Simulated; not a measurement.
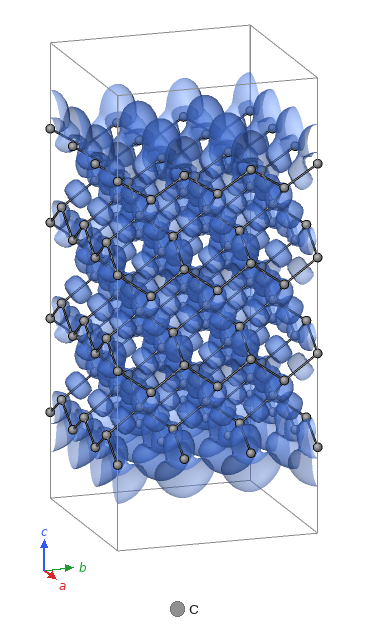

Figure 1: C (slab). Isosurface of the ELF at 0.7 (blue), seen slightly off an axis. Core shells and regions of very low density are left out. Sticks mark near contacts.

These are results of an electronic-structure code, DFT PBE, scalar-relativistic, plane waves, PAW, not measurements.

Question: What do the ELF domains correspond to?

Answer: At this value the surface marks out 20 regions between bonded C–C atoms and two regions on C in which the atom's valence shell and bonds are merged, counted in one cell of 13 atoms. Counts are for one cell; the picture repeats the cell along the surface. Profiles from the grid: C–C (1.49 Å): the ELF peaks at about 0.95 between the atoms. C–C (1.54 Å): the ELF peaks at about 0.95 between the atoms.

The PBE relaxation behind this (13 atoms in its input) took 1.9 min on one thread of Intel Xeon Platinum 8223CL (Skylake/Cascade Lake), with a peak memory of 0.53 GiB. The host was shared, and the program was a development build.
